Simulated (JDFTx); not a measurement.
**Geometry relaxation, with input and output: CsCdF₃ (part 2 of 2)**

CsCdF₃ (Pm-3m, 5 atoms in the cell); Kohn-Sham DFT of a periodic cell, LDA, PseudoDojo-SR-LDA-0.4.1-standard, no spin polarisation (JDFTx 1.7.0 (patched build)); cutoff 1387.78 eV, 3×3×3 k-mesh, fermi-dirac of 0.05 eV. The structure derives from a Materials Project entry.

Geometry of the input (Å; fractional positions):
```
4.4868  0.0000  0.0000
0.0000  4.4868  0.0000
0.0000  0.0000  4.4868
Cs 0.0000  0.0000  0.0000
Cd 0.5000  0.5000  0.5000
F  0.5000  0.5000  0.0000
F  0.5000  0.0000  0.5000
F  0.0000  0.5000  0.5000
```

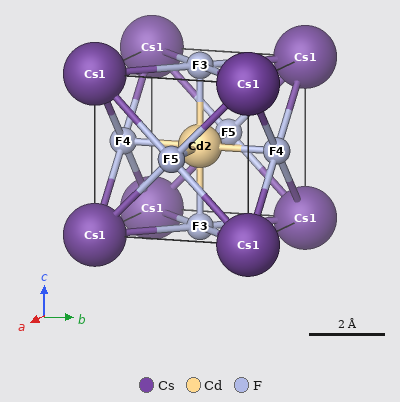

**Figure 1.** The geometry at step 3 of the log (ball-and-stick view of the cell of the calculation, seen slightly off an axis; atoms are numbered from 1 in the order of the input).

**The program's output, continued**
```
-------- Electronic minimization -----------
Will mix electronic density at each iteration.
	FillingsUpdate:  mu: +0.203713132  nElectrons: 50.000000
	FillingsUpdate:  mu: +0.207327089  nElectrons: 50.000000
SCF: Cycle:  0   F: -260.968701172560486   dF: -8.452e-05   |Residual|: 6.896e-03   |deigs|: 4.258e-04
	FillingsUpdate:  mu: +0.208108662  nElectrons: 50.000000
SCF: Cycle:  1   F: -260.968743898296339   dF: -4.273e-05   |Residual|: 9.236e-04   |deigs|: 9.111e-04
	FillingsUpdate:  mu: +0.207962717  nElectrons: 50.000000
[... 6 further cycles ...]
SCF: Cycle:  8   F: -260.968745193962718   dF: -6.929e-10   |Residual|: 6.832e-06   |deigs|: 2.700e-06
	FillingsUpdate:  mu: +0.207892977  nElectrons: 50.000000
SCF: Cycle:  9   F: -260.968745194477719   dF: -5.150e-10   |Residual|: 1.575e-06   |deigs|: 1.131e-06
SCF: Converged (|Delta E|<1.000000e-09 for 2 iters).

Setting wave functions to eigenvectors of Hamiltonian
# Lattice vectors:
R =
[      8.44484            0            0  ]
[            0      8.44484            0  ]
[            0            0      8.44484  ]
unit cell volume = 602.247

# Strain tensor in Cartesian coordinates:
[   -0.0040103            0            0  ]
[            0   -0.0040103            0  ]
[            0            0   -0.0040103  ]

# Stress tensor in Cartesian coordinates [Eh/a0^3]:
[  0.000135735            0            0  ]
[            0  0.000135735            0  ]
[            0            0  0.000135735  ]

# Ionic positions in lattice coordinates:
ion Cs  -0.000000000000000  -0.000000000000000   0.000000000000000 1
ion Cd   0.500000000000000   0.500000000000000   0.500000000000000 1
ion F   0.500000000000000   0.500000000000000  -0.000000000000000 1
ion F   0.500000000000000   0.000000000000000   0.500000000000000 1
ion F   0.000000000000000   0.500000000000000   0.500000000000000 1

# Forces in Cartesian coordinates:
force Cs   0.000000000000000  -0.000000000000000   0.000000000000000 1
force Cd  -0.000000000000000  -0.000000000000000  -0.000000000000000 1
force F   0.000000000000000   0.000000000000000   0.000000000000000 1
force F   0.000000000000000   0.000000000000000  -0.000000000000000 1
force F   0.000000000000000   0.000000000000000   0.000000000000000 1

# Energy components:
   Eewald =     -150.5390975151402131
       EH =       97.2866899080096772
     Eloc =     -286.3648704383144263
      Enl =       -0.9721910323104733
      Exc =      -47.1844051279395700
 Exc_core =       11.6819503152598010
       KE =      115.1231786959574634
-------------------------------------
     Etot =     -260.9687451944777195
       TS =        0.0000000000000034
-------------------------------------
        F =     -260.9687451944777195

LatticeMinimize: Iter:   1  F: -260.968745194477719  |grad|_K:  1.670e-02  alpha:  3.000e+00  linmin: -1.000e+00

#--- Lowdin population analysis ---
# oxidation-state Cs +0.818
# oxidation-state Cd +1.539
# oxidation-state F -0.708 -0.708 -0.708

-------- Electronic minimization -----------
Will mix electronic density at each iteration.
	FillingsUpdate:  mu: +0.207892977  nElectrons: 50.000000
	FillingsUpdate:  mu: +0.242320252  nElectrons: 50.000000
SCF: Cycle:  0   F: -260.968199575070400   dF: -5.142e-03   |Residual|: 5.851e-02   |deigs|: 3.761e-02
	FillingsUpdate:  mu: +0.247219448  nElectrons: 50.000000
SCF: Cycle:  1   F: -260.971236536976903   dF: -3.037e-03   |Residual|: 7.944e-03   |deigs|: 7.515e-03
	FillingsUpdate:  mu: +0.246039682  nElectrons: 50.000000
[... 14 further cycles ...]
SCF: Cycle: 16   F: -260.971280241133854   dF: -6.388e-10   |Residual|: 1.589e-06   |deigs|: 1.583e-07
	FillingsUpdate:  mu: +0.245513822  nElectrons: 50.000000
SCF: Cycle: 17   F: -260.971280241925911   dF: -7.921e-10   |Residual|: 2.064e-06   |deigs|: 2.388e-07
SCF: Converged (|Delta E|<1.000000e-09 for 2 iters).

Setting wave functions to eigenvectors of Hamiltonian
# Lattice vectors:
R =
[      8.25559            0            0  ]
[            0      8.25559            0  ]
[            0            0      8.25559  ]
unit cell volume = 562.659

# Strain tensor in Cartesian coordinates:
[   -0.0263302            0            0  ]
[            0   -0.0263302            0  ]
[            0            0   -0.0263302  ]

# Stress tensor in Cartesian coordinates [Eh/a0^3]:
[ -1.82649e-05            0            0  ]
[            0 -1.82649e-05            0  ]
[            0            0 -1.82649e-05  ]

# Ionic positions in lattice coordinates:
ion Cs   0.000000000000000  -0.000000000000000  -0.000000000000000 1
ion Cd   0.500000000000000   0.500000000000000   0.500000000000000 1
ion F   0.500000000000000   0.500000000000000   0.000000000000000 1
ion F   0.500000000000000   0.000000000000000   0.500000000000000 1
ion F   0.000000000000000   0.500000000000000   0.500000000000000 1

# Forces in Cartesian coordinates:
force Cs   0.000000000000000   0.000000000000000  -0.000000000000000 1
force Cd   0.000000000000000   0.000000000000000   0.000000000000000 1
force F  -0.000000000000000  -0.000000000000000   0.000000000000000 1
force F  -0.000000000000000   0.000000000000000  -0.000000000000000 1
force F  -0.000000000000000   0.000000000000000   0.000000000000000 1

# Energy components:
   Eewald =     -153.9899766410513848
       EH =       95.3819936576808800
     Eloc =     -281.1276762990204929
      Enl =       -0.9928560739704198
      Exc =      -47.2577065598840420
 Exc_core =       11.6819502197738903
       KE =      115.3329914545456063
-------------------------------------
     Etot =     -260.9712802419259106
       TS =        0.0000000000000035
-------------------------------------
        F =     -260.9712802419259106

LatticeMinimize: Iter:   2  F: -260.971280241925911  |grad|_K:  2.099e-03  alpha:  1.000e+00  linmin:  1.000e+00

#--- Lowdin population analysis ---
# oxidation-state Cs +0.819
# oxidation-state Cd +1.546
# oxidation-state F -0.710 -0.710 -0.710

-------- Electronic minimization -----------
Will mix electronic density at each iteration.
	FillingsUpdate:  mu: +0.245513822  nElectrons: 50.000000
	FillingsUpdate:  mu: +0.241666922  nElectrons: 50.000000
SCF: Cycle:  0   F: -260.971282540201969   dF: -8.930e-05   |Residual|: 6.039e-03   |deigs|: 4.245e-04
	FillingsUpdate:  mu: +0.241092344  nElectrons: 50.000000
SCF: Cycle:  1   F: -260.971314844346182   dF: -3.230e-05   |Residual|: 7.371e-04   |deigs|: 7.856e-04
	FillingsUpdate:  mu: +0.241210404  nElectrons: 50.000000
[... 6 further cycles ...]
SCF: Cycle:  8   F: -260.971315765556085   dF: -4.963e-10   |Residual|: 3.767e-06   |deigs|: 1.467e-06
	FillingsUpdate:  mu: +0.241273561  nElectrons: 50.000000
SCF: Cycle:  9   F: -260.971315765837176   dF: -2.811e-10   |Residual|: 1.465e-06   |deigs|: 4.745e-07
SCF: Converged (|Delta E|<1.000000e-09 for 2 iters).

Setting wave functions to eigenvectors of Hamiltonian
# Lattice vectors:
R =
[      8.27574            0            0  ]
[            0      8.27574            0  ]
[            0            0      8.27574  ]
unit cell volume = 566.787

# Strain tensor in Cartesian coordinates:
[   -0.0239547            0            0  ]
[            0   -0.0239547            0  ]
[            0            0   -0.0239547  ]

# Stress tensor in Cartesian coordinates [Eh/a0^3]:
[  9.21792e-07            0            0  ]
[            0  9.21792e-07            0  ]
[            0            0  9.21792e-07  ]

# Ionic positions in lattice coordinates:
ion Cs   0.000000000000000  -0.000000000000000  -0.000000000000000 1
ion Cd   0.500000000000000   0.500000000000000   0.500000000000000 1
ion F   0.500000000000000   0.500000000000000   0.000000000000000 1
ion F   0.500000000000000   0.000000000000000   0.500000000000000 1
ion F   0.000000000000000   0.500000000000000   0.500000000000000 1

# Forces in Cartesian coordinates:
force Cs  -0.000000000000000   0.000000000000000   0.000000000000000 1
force Cd   0.000000000000000   0.000000000000000   0.000000000000000 1
force F   0.000000000000000  -0.000000000000000   0.000000000000000 1
force F   0.000000000000000   0.000000000000000   0.000000000000000 1
force F  -0.000000000000000   0.000000000000000  -0.000000000000000 1

# Energy components:
   Eewald =     -153.6151946073260319
       EH =       95.5861297842567978
     Eloc =     -281.6930126856620973
      Enl =       -0.9905396050898156
      Exc =      -47.2494094935105977
 Exc_core =       11.6819502111896831
       KE =      115.3087606303048460
-------------------------------------
     Etot =     -260.9713157658371756
       TS =        0.0000000000000035
-------------------------------------
        F =     -260.9713157658371756

LatticeMinimize: Iter:   3  F: -260.971315765837176  |grad|_K:  1.067e-04  alpha:  1.000e+00  linmin:  1.000e+00

#--- Lowdin population analysis ---
# oxidation-state Cs +0.819
# oxidation-state Cd +1.546
# oxidation-state F -0.710 -0.710 -0.710

-------- Electronic minimization -----------
Will mix electronic density at each iteration.
	FillingsUpdate:  mu: +0.241273561  nElectrons: 50.000000
	FillingsUpdate:  mu: +0.241452635  nElectrons: 50.000000
SCF: Cycle:  0   F: -260.971315791846905   dF: -1.993e-07   |Residual|: 2.623e-04   |deigs|: 9.451e-07
	FillingsUpdate:  mu: +0.241477371  nElectrons: 50.000000
SCF: Cycle:  1   F: -260.971315857850698   dF: -6.600e-08   |Residual|: 2.747e-05   |deigs|: 3.473e-05
	FillingsUpdate:  mu: +0.241474141  nElectrons: 50.000000
SCF: Cycle:  2   F: -260.971315859958850   dF: -2.108e-09   |Residual|: 1.924e-05   |deigs|: 5.515e-06
	FillingsUpdate:  mu: +0.241472640  nElectrons: 50.000000
SCF: Cycle:  3   F: -260.971315860315997   dF: -3.571e-10   |Residual|: 1.091e-05   |deigs|: 1.314e-06
	FillingsUpdate:  mu: +0.241470623  nElectrons: 50.000000
SCF: Cycle:  4   F: -260.971315860391769   dF: -7.577e-11   |Residual|: 5.341e-06   |deigs|: 1.609e-06
SCF: Converged (|Delta E|<1.000000e-09 for 2 iters).

Setting wave functions to eigenvectors of Hamiltonian
# Lattice vectors:
R =
[      8.27479            0            0  ]
[            0      8.27479            0  ]
[            0            0      8.27479  ]
unit cell volume = 566.593

# Strain tensor in Cartesian coordinates:
[   -0.0240658            0            0  ]
[            0   -0.0240658            0  ]
[            0            0   -0.0240658  ]

# Stress tensor in Cartesian coordinates [Eh/a0^3]:
[  1.21718e-08            0            0  ]
[            0  1.21718e-08            0  ]
[            0            0  1.21718e-08  ]

# Ionic positions in lattice coordinates:
ion Cs   0.000000000000000  -0.000000000000000  -0.000000000000000 1
ion Cd   0.500000000000000   0.500000000000000   0.500000000000000 1
ion F   0.500000000000000   0.500000000000000   0.000000000000000 1
ion F   0.500000000000000   0.000000000000000   0.500000000000000 1
ion F   0.000000000000000   0.500000000000000   0.500000000000000 1

# Forces in Cartesian coordinates:
force Cs   0.000000000000000   0.000000000000000   0.000000000000000 1
force Cd   0.000000000000000   0.000000000000000  -0.000000000000000 1
force F   0.000000000000000  -0.000000000000000   0.000000000000000 1
force F   0.000000000000000  -0.000000000000000   0.000000000000000 1
force F  -0.000000000000000  -0.000000000000000  -0.000000000000000 1

# Energy components:
   Eewald =     -153.6326764381205976
       EH =       95.5765767815273222
     Eloc =     -281.6665998481204269
      Enl =       -0.9906587070414009
      Exc =      -47.2497963393834937
 Exc_core =       11.6819502114291573
       KE =      115.3098884793176637
-------------------------------------
     Etot =     -260.9713158603917691
       TS =        0.0000000000000035
-------------------------------------
        F =     -260.9713158603917691

LatticeMinimize: Iter:   4  F: -260.971315860391769  |grad|_K:  1.409e-06  alpha:  1.000e+00  linmin: -1.000e+00

#--- Lowdin population analysis ---
# oxidation-state Cs +0.819
# oxidation-state Cd +1.546
# oxidation-state F -0.710 -0.710 -0.710

-------- Electronic minimization -----------
Will mix electronic density at each iteration.
	FillingsUpdate:  mu: +0.241470623  nElectrons: 50.000000
	FillingsUpdate:  mu: +0.241473495  nElectrons: 50.000000
SCF: Cycle:  0   F: -260.971315860481468   dF: -2.353e-11   |Residual|: 2.967e-06   |deigs|: 1.462e-09
	FillingsUpdate:  mu: +0.241473038  nElectrons: 50.000000
SCF: Cycle:  1   F: -260.971315860549225   dF: -6.776e-11   |Residual|: 3.245e-06   |deigs|: 4.012e-07
SCF: Converged (|Delta E|<1.000000e-09 for 2 iters).

Setting wave functions to eigenvectors of Hamiltonian
LatticeMinimize: 	Wolfe criterion not satisfied: alpha: 1  (E-E0)/|gdotd0|: -5.25007  gdotd/gdotd0: 4.89305 (taking cubic step)

-------- Electronic minimization -----------
Will mix electronic density at each iteration.
	FillingsUpdate:  mu: +0.241473038  nElectrons: 50.000000
	FillingsUpdate:  mu: +0.241473599  nElectrons: 50.000000
SCF: Cycle:  0   F: -260.971315860581058   dF: -5.627e-12   |Residual|: 2.716e-06   |deigs|: 9.487e-10
	FillingsUpdate:  mu: +0.241474004  nElectrons: 50.000000
SCF: Cycle:  1   F: -260.971315860606182   dF: -2.512e-11   |Residual|: 3.656e-06   |deigs|: 3.733e-07
SCF: Converged (|Delta E|<1.000000e-09 for 2 iters).

Setting wave functions to eigenvectors of Hamiltonian
# Lattice vectors:
R =
[      8.27478            0            0  ]
[            0      8.27478            0  ]
[            0            0      8.27478  ]
unit cell volume = 566.59

# Strain tensor in Cartesian coordinates:
[   -0.0240676            0            0  ]
[            0   -0.0240676            0  ]
[            0            0   -0.0240676  ]

# Stress tensor in Cartesian coordinates [Eh/a0^3]:
[  4.65875e-10            0            0  ]
[            0  4.65875e-10            0  ]
[            0            0  4.65875e-10  ]

# Ionic positions in lattice coordinates:
ion Cs   0.000000000000000  -0.000000000000000  -0.000000000000000 1
ion Cd   0.500000000000000   0.500000000000000   0.500000000000000 1
ion F   0.500000000000000   0.500000000000000   0.000000000000000 1
ion F   0.500000000000000   0.000000000000000   0.500000000000000 1
ion F   0.000000000000000   0.500000000000000   0.500000000000000 1

# Forces in Cartesian coordinates:
force Cs   0.000000000000000  -0.000000000000000   0.000000000000000 1
force Cd  -0.000000000000000  -0.000000000000000  -0.000000000000000 1
force F  -0.000000000000000   0.000000000000000   0.000000000000000 1
force F   0.000000000000000  -0.000000000000000   0.000000000000000 1
force F  -0.000000000000000  -0.000000000000000   0.000000000000000 1

# Energy components:
   Eewald =     -153.6329739367252785
       EH =       95.5764059614896837
     Eloc =     -281.6661307979781554
      Enl =       -0.9906515237223061
      Exc =      -47.2497996098813644
 Exc_core =       11.6819502114327101
       KE =      115.3098838347785460
-------------------------------------
     Etot =     -260.9713158606061825
       TS =        0.0000000000000035
-------------------------------------
        F =     -260.9713158606061825

LatticeMinimize: Iter:   5  F: -260.971315860606182  |grad|_K:  5.392e-08  alpha:  1.336e+00  linmin: -1.000e+00
LatticeMinimize: Converged (|Delta F|<1.000000e-06 for 2 iters).

#--- Lowdin population analysis ---
# oxidation-state Cs +0.819
# oxidation-state Cd +1.546
# oxidation-state F -0.710 -0.710 -0.710

Dumping 'run.eigStats' ...
	eMin: -3.424031 at state 0 ( [ +0.000000 +0.000000 +0.000000 ] spin 0 )
	HOMO: +0.184760 at state 2 ( [ +0.000000 +0.333333 +0.333333 ] spin 0 )
	mu  : +0.241474
	LUMO: +0.325012 at state 0 ( [ +0.000000 +0.000000 +0.000000 ] spin 0 )
	eMax: +0.697875 at state 1 ( [ +0.000000 +0.000000 +0.333333 ] spin 0 )
	HOMO-LUMO gap: +0.140253
	Optical gap  : +0.170662 at state 0 ( [ +0.000000 +0.000000 +0.000000 ] spin 0 )
Done!
```

**Trajectory as extended XYZ (Å, eV, eV/Å), 6 frames, from step=0 to step=5**
```
5
Lattice="4.4868 0.0000 0.0000 0.0000 4.4868 0.0000 0.0000 0.0000 4.4868" Properties=species:S:1:pos:R:3:forces:R:3 step=0 energy=-7101.29212
Cs    0.0000    0.0000    0.0000    0.0000   0.0000   0.0000
Cd    2.2434    2.2434    2.2434    0.0000   0.0000   0.0000
F     2.2434    2.2434    0.0000    0.0000   0.0000   0.0000
F     2.2434    0.0000    2.2434    0.0000   0.0000   0.0000
F     0.0000    2.2434    2.2434    0.0000   0.0000   0.0000
5
Lattice="4.4688 0.0000 0.0000 0.0000 4.4688 0.0000 0.0000 0.0000 4.4688" Properties=species:S:1:pos:R:3:forces:R:3 step=1 energy=-7101.32132
Cs    0.0000    0.0000    0.0000    0.0000   0.0000   0.0000
Cd    2.2344    2.2344    2.2344    0.0000   0.0000   0.0000
F     2.2344    2.2344    0.0000    0.0000   0.0000   0.0000
F     2.2344    0.0000    2.2344    0.0000   0.0000   0.0000
F     0.0000    2.2344    2.2344    0.0000   0.0000   0.0000
5
Lattice="4.3687 0.0000 0.0000 0.0000 4.3687 0.0000 0.0000 0.0000 4.3687" Properties=species:S:1:pos:R:3:forces:R:3 step=2 energy=-7101.39031
Cs    0.0000    0.0000    0.0000    0.0000   0.0000   0.0000
Cd    2.1843    2.1843    2.1843    0.0000   0.0000   0.0000
F     2.1843    2.1843    0.0000    0.0000   0.0000   0.0000
F     2.1843    0.0000    2.1843    0.0000   0.0000   0.0000
F     0.0000    2.1843    2.1843    0.0000   0.0000   0.0000
5
Lattice="4.3793 0.0000 0.0000 0.0000 4.3793 0.0000 0.0000 0.0000 4.3793" Properties=species:S:1:pos:R:3:forces:R:3 step=3 energy=-7101.39127
Cs    0.0000    0.0000    0.0000    0.0000   0.0000   0.0000
Cd    2.1897    2.1897    2.1897    0.0000   0.0000   0.0000
F     2.1897    2.1897    0.0000    0.0000   0.0000   0.0000
F     2.1897    0.0000    2.1897    0.0000   0.0000   0.0000
F     0.0000    2.1897    2.1897    0.0000   0.0000   0.0000
5
Lattice="4.3788 0.0000 0.0000 0.0000 4.3788 0.0000 0.0000 0.0000 4.3788" Properties=species:S:1:pos:R:3:forces:R:3 step=4 energy=-7101.39128
Cs    0.0000    0.0000    0.0000    0.0000   0.0000   0.0000
Cd    2.1894    2.1894    2.1894    0.0000   0.0000   0.0000
F     2.1894    2.1894    0.0000    0.0000   0.0000   0.0000
F     2.1894    0.0000    2.1894    0.0000   0.0000   0.0000
F     0.0000    2.1894    2.1894    0.0000   0.0000   0.0000
5
Lattice="4.3788 0.0000 0.0000 0.0000 4.3788 0.0000 0.0000 0.0000 4.3788" Properties=species:S:1:pos:R:3:forces:R:3 step=5 energy=-7101.39128
Cs    0.0000    0.0000    0.0000    0.0000   0.0000   0.0000
Cd    2.1894    2.1894    2.1894    0.0000   0.0000   0.0000
F     2.1894    2.1894    0.0000    0.0000   0.0000   0.0000
F     2.1894    0.0000    2.1894    0.0000   0.0000   0.0000
F     0.0000    2.1894    2.1894    0.0000   0.0000   0.0000
```

**Summary**

| quantity | value |
| --- | --- |
| outcome | converged |
| space group (tolerance 0.01 Å) | Pm-3m (221) |
| electrons treated | 50 |
| free energy | −7101.3913 eV |
| gap on the k-point mesh | 3.82 eV |
| pressure | 0.00 GPa |
| final volume | 83.96 Å³ |
| largest force (length of the vector) at the end | under 0.001 eV/Å |
| final cell | a = 4.379 Å, b = 4.379 Å, c = 4.379 Å, α = 90.00°, β = 90.00°, γ = 90.00° |
| hardware | 1 thread of Arm Neoverse V1, 24 GiB of memory available, shared host |

**Remarks**

Notes on the run: WARNING: large normalization error in atomic orbital 2s (integral: 0.969179). Points of doubt noted for this run: coarse mesh.
